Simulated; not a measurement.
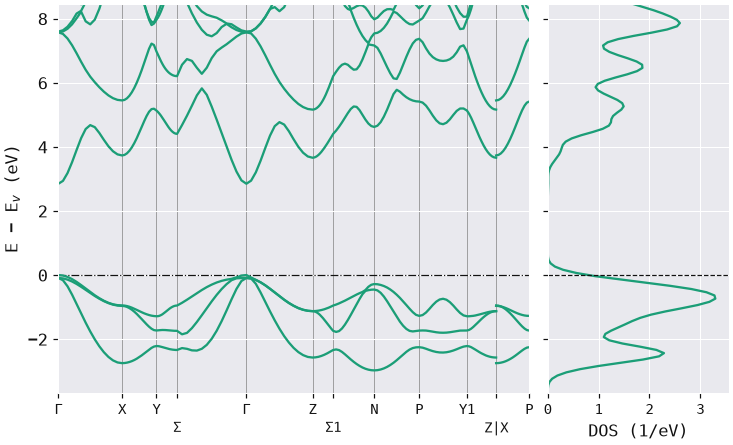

Band structure and density of states. Energies are counted from the top of the valence band. The DOS curve is built from the levels of the k mesh with Gaussians 0.55 eV wide, which also blur the band edges; ripples of that width can come from the mesh.

**Which Bravais lattice do the labels of the path belong to?**

A body-centred tetragonal lattice: the path Γ–X–Y–Σ–Γ–Z–Σ1–N–P–Y1–Z|X–P runs through the special points of its Brillouin zone.

Input of the run:

```yaml
crystal:
  lattice:
    - [0.0, 2.9464448487, 2.8331200468]
    - [2.9464448487, 0.0, 2.8331200468]
    - [2.9464448487, 2.9464448487, 0.0]
  atoms:
    - { symbol: S, position: [0.25, 0.25, 0.25] }
    - { symbol: Mg, position: [0.0, 0.0, 0.0] }
hamiltonian:
  xc: pbesol
  pseudopotentials: { kind: paw }
kpoints:
  mp_grid: { grid: [7, 7, 7] }
  band_path:
    path:
      - [[0.0, 0.0, 0.0], [0.0, 0.5, 0.5], [0.2704, 0.5, 0.7704], [0.3852, 0.3852, 0.7704], [0.0, 0.0, 0.0], [-0.5, -0.5, 0.0], [-0.3852, -0.3852, 0.2296], [0.0, 0.0, 0.5], [-0.25, 0.25, 0.5], [-0.5, -0.2704, 0.2296], [-0.5, -0.5, 0.0]]
      - [[0.0, 0.5, 0.5], [-0.25, 0.25, 0.5]]
    npoints: 14
scf:
  occupations: { method: fermi_dirac, width: 0.05 }
  n_extra_bands: 6
output:
  forces: true
  stress: true
  eigenvalues: true
  fatbands: false
```

System: tetragonally strained zincblende MgS, space group I-4m2 (No. 119), 2 atoms in the primitive cell.

Method: PBEsol, built-in PAW, no spin polarisation, no spin-orbit coupling, 7×7×7 k mesh, 420 eV cutoff, Fermi-Dirac smearing of 0.05 eV.

**What does the band structure say about the gap?**

The bands leave a gap. The gap along this path is 2.85 eV and direct: both edges lie at Γ.

**How many bands meet at the valence-band top?**

The top valence level at Γ is a single band, not degenerate (spin aside). The next level lies only 0.09 eV lower.

The PAW data sets were made with another functional. The cell is under a strain of +4 % (biaxial). LDA, GGA and most meta-GGA functionals understate gaps. The cell is at −4 GPa in this functional. The usual form of MgS is rocksalt. In reduced coordinates of the cell that was run, X is (0, 0.5, 0.5), Y is (0.27, 0.5, 0.77), Σ is (0.385, 0.385, 0.77), Z is (−0.5, −0.5, 0), Σ1 is (−0.385, −0.385, 0.23), N is (0, 0, 0.5), P is (−0.25, 0.25, 0.5) and Y1 is (−0.5, −0.27, 0.23).

The PBEsol band structure behind this (2 atoms in its input) took 3.2 s on 2 threads of Arm Neoverse V2, with a peak memory of 0.3 GiB. Command: `dft run input.yaml --threads 2 --pin off --max-ram 5632MiB --backend cpu --events-out ev --progress --plain --runs-dir out`. The host was shared with other jobs. The program was a development build.
